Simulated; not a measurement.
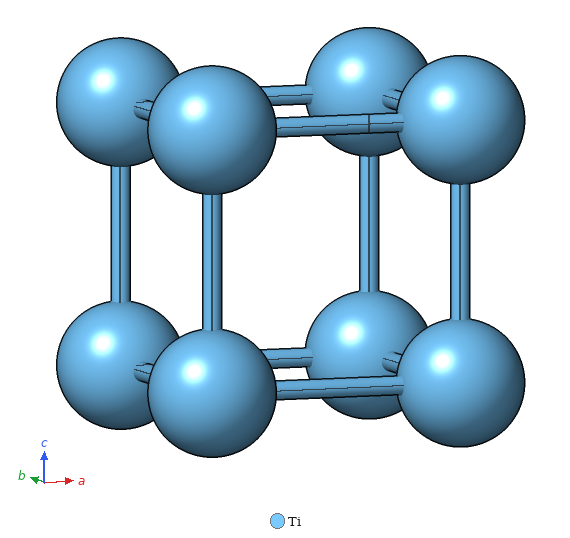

The crystal in a ball-and-stick representation, seen slightly off an axis. Atoms at the boundary of the conventional unit cell (the box) are drawn once for each face, edge or corner they touch.

The box has a = 2.59 Å, b = 2.59 Å, c = 2.59 Å, α = 90.00°, β = 90.00°, γ = 90.00°.

Bonds shown: Ti–Ti up to 2.90 Å (cut-off distances).

> What is the cell content?

1 (titanium), counting shared atoms by their share.

> What is the name of this structure type?

Simple cubic (α-Po type).

> How do the bonded atoms link up through the crystal?

The bonds build a three-dimensional framework.

Provenance: a structure as deposited in the Crystallography Open Database. The cell was then strained or its atoms displaced on purpose. The program was used for an electronic-structure calculation on it.

Time and hardware: the r2SCAN single point behind this took 18 s of wall time on one thread of Intel Xeon Platinum 8175M (Skylake/Cascade Lake), with a peak memory of 0.52 GiB. The host was shared with other jobs. The program was a development build.
